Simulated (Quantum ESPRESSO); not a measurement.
## Run report: SnS2, relaxation of cell and atoms (part 1 of 3)

- system: SnS2 (P-3m1, 3 atoms in the cell)
- method: Kohn-Sham DFT of a periodic cell, vdW-DF-C09, PseudoDojo 0.4.1 SR PBE standard, no spin polarisation (Quantum ESPRESSO 7.5)

The structure derives from an entry of the Crystallography Open Database.

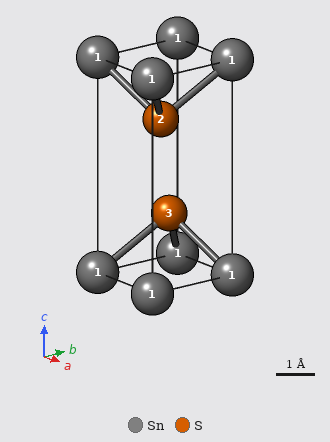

Figure 1. The structure (ball-and-stick view of the cell of the calculation, seen slightly off an axis; atoms are numbered from 1 in the order of the input). An atom can appear more than once, as a periodic image.

Input file
```
&CONTROL
  calculation = 'vc-relax'
  prefix = 'pwscf'
  outdir = './tmp'
  pseudo_dir = './pseudo'
  tprnfor = .true.
  tstress = .true.
  disk_io = 'low'
  nstep = 40
  forc_conv_thr = 0.0004
  etot_conv_thr = 1d-05
/
&SYSTEM
  ibrav = 0
  nat = 3
  ntyp = 2
  ecutwfc = 72
  nbnd = 20
  input_dft = 'vdw-df-c09'
  occupations = 'smearing'
  smearing = 'fd'
  degauss = 0.00367493
/
&ELECTRONS
  conv_thr = 6d-10
  electron_maxstep = 120
  mixing_beta = 0.5
/
&IONS
  ion_dynamics = 'bfgs'
/
&CELL
  cell_dynamics = 'bfgs'
  press = 0
  press_conv_thr = 0.3
/
ATOMIC_SPECIES
Sn   118.7100 Sn.upf
S     32.0600 S.upf
CELL_PARAMETERS angstrom
   3.6390000000    0.0000000000    0.0000000000
  -1.8195000000    3.1514664444    0.0000000000
   0.0000000000    0.0000000000    5.8680000000
ATOMIC_POSITIONS crystal
Sn     0.0000000000    0.0000000000    0.0000000000
S      0.6666666667    0.3333333333    0.7500000000
S      0.3333333333    0.6666666667    0.2500000000
K_POINTS automatic
8 8 5 0 0 0
```

Machine: 1 thread of Arm Neoverse V1, 24 GiB of memory available, shared host.

Command:
```bash
OMP_NUM_THREADS=1 pw.x -in pw.in > pw.out
```

Log
```
This program is part of the open-source Quantum ESPRESSO suite
     for quantum simulation of materials; please cite
         "P. Giannozzi et al., J. Phys.:Condens. Matter 21 395502 (2009);
         "P. Giannozzi et al., J. Phys.:Condens. Matter 29 465901 (2017);
         "P. Giannozzi et al., J. Chem. Phys. 152 154105 (2020);
          URL
     in publications or presentations arising from this work. More details at

     IMPORTANT: XC functional enforced from input :
     Exchange-correlation= VDW-DF-C09
                           (   1   4  16   0   1   0   0)
     Any further DFT definition will be discarded
     Please, verify this is what you really want

     Message from routine setup:
     using ibrav=0 with symmetry is DISCOURAGED, use correct ibrav instead

     G-vector sticks info
     --------------------
     sticks:   dense  smooth     PW     G-vecs:    dense   smooth      PW
     Sum         931     931    265                37493    37493    5769

     Using Slab Decomposition

     bravais-lattice index     =            0
     lattice parameter (alat)  =       6.8767  a.u.
     unit-cell volume          =     454.1313 (a.u.)^3
     number of atoms/cell      =            3
     number of atomic types    =            2
     number of electrons       =        26.00
     number of Kohn-Sham states=           20
     kinetic-energy cutoff     =      72.0000  Ry
     charge density cutoff     =     288.0000  Ry
     scf convergence threshold =      6.0E-10
     mixing beta               =       0.5000
     number of iterations used =            8  plain     mixing
     energy convergence thresh.=      1.0E-05
     force convergence thresh. =      4.0E-04
     press convergence thresh. =      3.0E-01
     Exchange-correlation= VDW-DF-C09
                           (   1   4  16   0   1   0   0)
     nstep                     =           40

     celldm(1)=   6.876713  celldm(2)=   0.000000  celldm(3)=   0.000000
     celldm(4)=   0.000000  celldm(5)=   0.000000  celldm(6)=   0.000000

     crystal axes: (cart. coord. in units of alat)
               a(1) = (   1.000000   0.000000   0.000000 )
               a(2) = (  -0.500000   0.866025   0.000000 )
               a(3) = (   0.000000   0.000000   1.612531 )

     reciprocal axes: (cart. coord. in units 2 pi/alat)
               b(1) = (  1.000000  0.577350 -0.000000 )
               b(2) = (  0.000000  1.154701  0.000000 )
               b(3) = (  0.000000 -0.000000  0.620143 )

     PseudoPot. # 1 for Sn read from file:
     Sn.upf
     Pseudo is Norm-conserving + core correction, Zval = 14.0
     Generated using ONCVPSP code by D. R. Hamann
     Using radial grid of 1628 points,  6 beta functions with:
                l(1) =   0
                l(2) =   0
                l(3) =   1
                l(4) =   1
                l(5) =   2
                l(6) =   2

     PseudoPot. # 2 for S  read from file:
     S.upf
     Pseudo is Norm-conserving + core correction, Zval =  6.0
     Generated using ONCVPSP code by D. R. Hamann
     Using radial grid of 1146 points,  6 beta functions with:
                l(1) =   0
                l(2) =   0
                l(3) =   1
                l(4) =   1
                l(5) =   2
                l(6) =   2

     atomic species   valence    mass     pseudopotential
     Sn               14.00   118.71000     Sn( 1.00)
     S                 6.00    32.06000     S ( 1.00)

     12 Sym. Ops., with inversion, found

   Cartesian axes

     site n.     atom                  positions (alat units)
         1        Sn     tau(   1) = (   0.0000000   0.0000000   0.0000000  )
         2        S      tau(   2) = (   0.5000000   0.2886751   1.2093982  )
         3        S      tau(   3) = (  -0.0000000   0.5773503   0.4031327  )

     number of k points=    40  Fermi-Dirac smearing, width (Ry)=  0.0037
                       cart. coord. in units 2pi/alat
        k(    1) = (   0.0000000   0.0000000   0.0000000), wk =   0.0062500
        k(    2) = (   0.0000000   0.0000000   0.1240286), wk =   0.0125000
        k(    3) = (   0.0000000   0.0000000   0.2480573), wk =   0.0125000
        k(    4) = (   0.0000000   0.1443376   0.0000000), wk =   0.0375000
        k(    5) = (   0.0000000   0.1443376   0.1240286), wk =   0.0375000
        k(    6) = (   0.0000000   0.1443376   0.2480573), wk =   0.0375000
        k(    7) = (   0.0000000   0.2886751   0.0000000), wk =   0.0375000
        k(    8) = (   0.0000000   0.2886751   0.1240286), wk =   0.0375000
        k(    9) = (   0.0000000   0.2886751   0.2480573), wk =   0.0375000
        k(   10) = (   0.0000000   0.4330127   0.0000000), wk =   0.0375000
        k(   11) = (   0.0000000   0.4330127   0.1240286), wk =   0.0375000
        k(   12) = (   0.0000000   0.4330127   0.2480573), wk =   0.0375000
        k(   13) = (   0.0000000  -0.5773503   0.0000000), wk =   0.0187500
        k(   14) = (   0.0000000  -0.5773503   0.1240286), wk =   0.0375000
        k(   15) = (   0.0000000  -0.5773503   0.2480573), wk =   0.0375000
        k(   16) = (   0.1250000   0.2165064   0.0000000), wk =   0.0375000
        k(   17) = (   0.1250000   0.2165064   0.1240286), wk =   0.0750000
        k(   18) = (   0.1250000   0.2165064   0.2480573), wk =   0.0750000
        k(   19) = (   0.1250000   0.3608439   0.0000000), wk =   0.0750000
        k(   20) = (   0.1250000   0.3608439   0.1240286), wk =   0.0750000
        k(   21) = (   0.1250000   0.3608439   0.2480573), wk =   0.0750000
        k(   22) = (   0.1250000   0.5051815   0.0000000), wk =   0.0750000
        k(   23) = (   0.1250000   0.5051815   0.1240286), wk =   0.0750000
        k(   24) = (   0.1250000   0.5051815   0.2480573), wk =   0.0750000
        k(   25) = (   0.2500000   0.4330127   0.0000000), wk =   0.0375000
        k(   26) = (   0.2500000   0.4330127   0.1240286), wk =   0.0750000
        k(   27) = (   0.2500000   0.4330127   0.2480573), wk =   0.0750000
        k(   28) = (   0.2500000   0.5773503   0.0000000), wk =   0.0375000
        k(   29) = (   0.2500000   0.5773503   0.1240286), wk =   0.0750000
        k(   30) = (   0.2500000   0.5773503   0.2480573), wk =   0.0750000
        k(   31) = (   0.0000000   0.1443376  -0.1240286), wk =   0.0375000
        k(   32) = (   0.0000000   0.1443376  -0.2480573), wk =   0.0375000
        k(   33) = (   0.0000000   0.2886751  -0.1240286), wk =   0.0375000
        k(   34) = (   0.0000000   0.2886751  -0.2480573), wk =   0.0375000
        k(   35) = (   0.0000000   0.4330127  -0.1240286), wk =   0.0375000
        k(   36) = (   0.0000000   0.4330127  -0.2480573), wk =   0.0375000
        k(   37) = (  -0.1250000   0.3608439  -0.1240286), wk =   0.0750000
        k(   38) = (  -0.1250000   0.3608439  -0.2480573), wk =   0.0750000
        k(   39) = (  -0.1250000   0.5051815  -0.1240286), wk =   0.0750000
        k(   40) = (  -0.1250000   0.5051815  -0.2480573), wk =   0.0750000

     Dense  grid:    37493 G-vectors     FFT dimensions: (  40,  40,  60)

     Initial potential from superposition of free atoms

     starting charge      25.9984, renormalised to      26.0000

     %%%%%%%%%%%%%%%%%%%%%%%%%%%%%%%%%%%%%%%%%%%%%%%%%%%%%%%%%%%%%%%%%%%%%%%%
     %                                                                      %
     % You are using vdW-DF, which was implemented by the Thonhauser group. %
     % Please cite the following two papers that made this development      %
     % possible and the two reviews that describe the various versions:     %
     %                                                                      %
     %   T. Thonhauser et al., PRL 115, 136402 (2015).                      %
     %   T. Thonhauser et al., PRB 76, 125112 (2007).                       %
     %   K. Berland et al., Rep. Prog. Phys. 78, 066501 (2015).             %
     %   D.C. Langreth et al., J. Phys.: Condens. Matter 21, 084203 (2009). %
     %                                                                      %
     % If you are calculating stress with vdW-DF, please also cite:         %
     %                                                                      %
     %   R. Sabatini et al., J. Phys.: Condens. Matter 24, 424209 (2012).   %
     %                                                                      %
     %%%%%%%%%%%%%%%%%%%%%%%%%%%%%%%%%%%%%%%%%%%%%%%%%%%%%%%%%%%%%%%%%%%%%%%%

     %%%%%%%%%%%%%%%%%%%%%%%%%%%%%%%%%%%%%%%%%%%%%%%%%%%%%%%%%%%%%%%%%%%%%%%%
     %                                                                      %
     %  vdW-DF NEWS:                                                        %
     %                                                                      %
     %  * vdW-DF3 is now available. DOI: 10.1021/acs.jctc.0c00471           %
     %    use with input_dft = 'vdW-DF3-opt1' or 'vdW-DF3-opt2'             %
     %                                                                      %
     %  * Unscreened and range-separated hybrid vdW-DF-cx functionals       %
     %    DOI: 10.1063/1.4986522 and 10.1088/1361-648X/ac2ad2               %
     %    use with input_dft = 'vdW-DF-cx0'    and 'vdW-DF-ahcx'            %
     %  * Unscreened and range-separated hybrid vdW-DF2-b86r functionals    %
     %    DOI: 10.1063/1.4986522 and DOI: 10.1103/PhysRevX.12.041003        %
     %    use with input_dft = 'vdW-DF2-br0' and 'vdW-DF2-ahbr'             %
     %                                                                      %
     %%%%%%%%%%%%%%%%%%%%%%%%%%%%%%%%%%%%%%%%%%%%%%%%%%%%%%%%%%%%%%%%%%%%%%%%

     Starting wfcs are   17 randomized atomic wfcs +    3 random wfcs

     Self-consistent Calculation

     iteration #  1     ecut=    72.00 Ry     beta= 0.50
     Davidson diagonalization with overlap
     ethr =  1.00E-02,  avg # of iterations =  5.5

     Threshold (ethr) on eigenvalues was too large:
     Diagonalizing with lowered threshold

     Davidson diagonalization with overlap
     ethr =  4.32E-04,  avg # of iterations =  3.1

     total energy              =    -201.53495173 Ry
     estimated scf accuracy    <       0.11146475 Ry

     iteration #  2     ecut=    72.00 Ry     beta= 0.50
     Davidson diagonalization with overlap
     ethr =  4.29E-04,  avg # of iterations =  2.2

     total energy              =    -201.55692104 Ry
     estimated scf accuracy    <       0.02049556 Ry

     iteration #  3     ecut=    72.00 Ry     beta= 0.50
     Davidson diagonalization with overlap
     ethr =  7.88E-05,  avg # of iterations =  3.8

     total energy              =    -201.56152885 Ry
     estimated scf accuracy    <       0.00307394 Ry

     iteration #  4     ecut=    72.00 Ry     beta= 0.50
     Davidson diagonalization with overlap
     ethr =  1.18E-05,  avg # of iterations =  5.0

     total energy              =    -201.56189707 Ry
     estimated scf accuracy    <       0.00035009 Ry

     iteration #  5     ecut=    72.00 Ry     beta= 0.50
     Davidson diagonalization with overlap
     ethr =  1.35E-06,  avg # of iterations =  4.1

     total energy              =    -201.56191055 Ry
     estimated scf accuracy    <       0.00000686 Ry

     iteration #  6     ecut=    72.00 Ry     beta= 0.50
     Davidson diagonalization with overlap
     ethr =  2.64E-08,  avg # of iterations =  3.0

     total energy              =    -201.56191361 Ry
     estimated scf accuracy    <       0.00000040 Ry

     iteration #  7     ecut=    72.00 Ry     beta= 0.50
     Davidson diagonalization with overlap
     ethr =  1.52E-09,  avg # of iterations =  2.9

     total energy              =    -201.56191370 Ry
     estimated scf accuracy    <       0.00000002 Ry

     iteration #  8     ecut=    72.00 Ry     beta= 0.50
     Davidson diagonalization with overlap
     ethr =  9.45E-11,  avg # of iterations =  3.2

     total energy              =    -201.56191371 Ry
     estimated scf accuracy    <          2.7E-09 Ry

     iteration #  9     ecut=    72.00 Ry     beta= 0.50
     Davidson diagonalization with overlap
     ethr =  1.05E-11,  avg # of iterations =  2.3

     End of self-consistent calculation

          k = 0.0000 0.0000 0.0000 (  4685 PWs)   bands (ev):

   -14.2306 -14.2306 -14.1820 -14.1548 -14.1548  -7.1893  -5.0689   0.9870
     6.0710   6.0710   6.3516   6.3516   6.7389   8.5620  10.3017  12.0691
    12.0691  15.5871  16.1805  16.1806

          k = 0.0000 0.0000 0.1240 (  4698 PWs)   bands (ev):

   -14.2306 -14.2306 -14.1819 -14.1548 -14.1548  -7.1349  -5.1989   1.3073
     5.9819   6.0327   6.0327   6.4082   6.4082   9.1048  10.3318  11.9721
    11.9721  15.6117  15.9394  15.9394

          k = 0.0000 0.0000 0.2481 (  4698 PWs)   bands (ev):

   -14.2306 -14.2306 -14.1818 -14.1549 -14.1549  -7.0331  -5.4147   1.9615
     4.9304   5.9882   5.9882   6.4830   6.4830   9.6756  10.3736  11.8244
    11.8244  15.4579  15.6442  15.6442

          k = 0.0000 0.1443 0.0000 (  4684 PWs)   bands (ev):

   -14.2403 -14.2205 -14.1746 -14.1618 -14.1547  -7.0113  -4.9451   1.0343
     4.7374   5.5296   5.7051   6.5698   6.7263   9.3789  10.9976  11.8458
    12.3789  15.0134  15.8219  16.3588

          k = 0.0000 0.1443 0.1240 (  4683 PWs)   bands (ev):

   -14.2403 -14.2205 -14.1746 -14.1618 -14.1547  -6.9573  -5.0697   1.2928
     4.8193   5.6084   5.6606   6.2317   6.4589   9.4424  11.0945  12.0188
    12.4638  14.9402  15.4690  16.0100

          k = 0.0000 0.1443 0.2481 (  4693 PWs)   bands (ev):

   -14.2403 -14.2205 -14.1745 -14.1619 -14.1547  -6.8565  -5.2776   1.8084
     4.9480   5.0839   5.6396   5.9273   6.4329   9.5897  11.1665  12.3010
    12.3300  14.5407  15.4503  15.9037

          k = 0.0000 0.2887 0.0000 (  4682 PWs)   bands (ev):
```

Time and hardware: the vdW-DF-C09 cell relaxation behind this (3 atoms in its input) took 12 min of wall time on one thread of Arm Neoverse V1. The machine was shared, so the time is rough.
